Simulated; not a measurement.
MgO

The calculation's input:

```
crystal:
  lattice:
    - [3.3077869865, 0.0, 0.0]
    - [-1.6538934933, 2.8646275606, 0.0]
    - [0.0, 0.0, 4.98288167]
  atoms:
    - { symbol: Mg, position: [0.6666666667, 0.3333333333, 0.50215974] }
    - { symbol: Mg, position: [0.3333333333, 0.6666666667, 0.00215974] }
    - { symbol: O, position: [0.6666666667, 0.3333333333, 0.90244026] }
    - { symbol: O, position: [0.3333333333, 0.6666666667, 0.40244026] }
hamiltonian:
  xc: { exchange: pbe, correlation: pbe, exx: { coeff: 0.25, omega: 0.3 } }
  pseudopotentials: { kind: paw }
kpoints:
  mp_grid: { grid: [5, 5, 3] }
scf:
  occupations: { method: fermi_dirac, width: 0.05 }
output:
  forces: true
  stress: true
  eigenvalues: true
  write_density: true
  write_potential: true
  elf: true
  volumetric_format: npy
```

Launched as:

```sh
dft run input.yaml --threads 2 --pin off --max-ram 5632MiB --backend cpu --events-out ev --progress --plain --runs-dir out
```

Below, planes, directions and counts refer to the conventional cell (a = 3.31 Å, b = 3.31 Å, c = 4.98 Å, α = 90.00°, β = 90.00°, γ = 120.00°).

Space group P6₃mc; a cell that goes back to a database of computed crystals (as listed there, or changed since), not necessarily the ambient phase.

Method: Kohn-Sham DFT of a periodic cell, HSE06 form with a typed share of exact exchange, built-in PAW.

The density is the valence pseudo-density of a PAW calculation; it isn't the true density close to the nuclei.

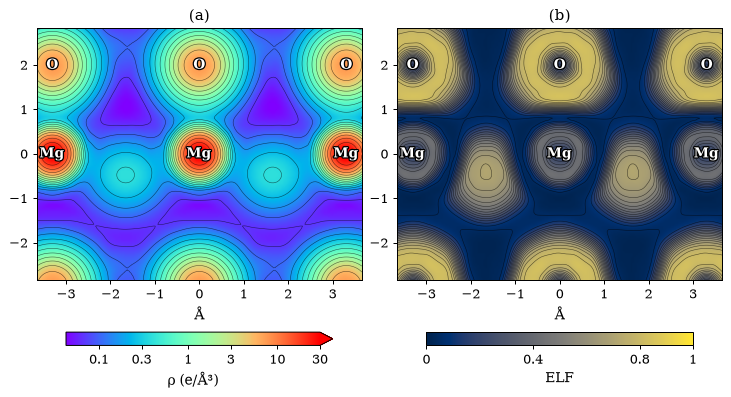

Figure 1. (a) valence charge density (pseudo); (b) ELF on the (100) plane of the conventional cell.

Q: Describe what can be read from this map.

A: Atoms in the plane: Mg and O.
Mg–O (1.99 Å): the density is about 0.45 e/Å³ at the midpoint; the ELF peaks at about 0.85 in the valence shell of O, 0.7 Å from its nucleus, and is about 0.35 at the midpoint: a closed-shell, largely ionic contact.
Between the atoms the lowest density in this plane is 0.04 e/Å³.

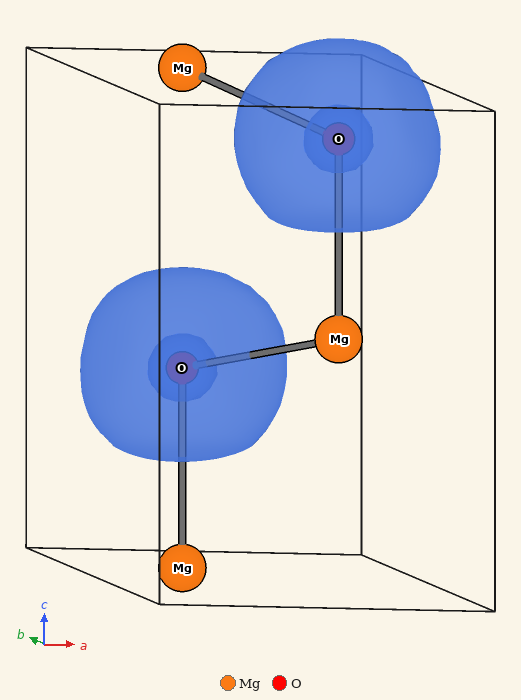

Figure 2. Isosurface of the electron localisation function at 0.65 (blue), seen slightly off an axis. Only the valence region is drawn (cores and ρ < 0.01 e/Å³ removed). Sticks mark near contacts.

Q: Identify the bonds, lone pairs and shells in this picture.

A: The ELF exceeds this value in two regions wrapped around O (the valence shell of each), counted in one cell of 4 atoms. Any copies at cell faces, edges or corners count once. Profiles from the grid: Mg–O (1.97 Å): the ELF peaks at about 0.85 in the valence shell of O, 0.7 Å from its nucleus, and is about 0.35 at the midpoint (an ionic contact with no shared pair).

Q: Metal or insulator at this level of theory?

A: It is gapped, with a Kohn–Sham gap of 4.8 eV on the k-point mesh, an upper bound to the gap of this method.

Timing: a run of the calculation behind this (4 atoms in its input) took 7.5 s on 2 threads of Arm Neoverse V2, with a peak memory of 0.68 GiB. The host was shared, and the program was a development build.
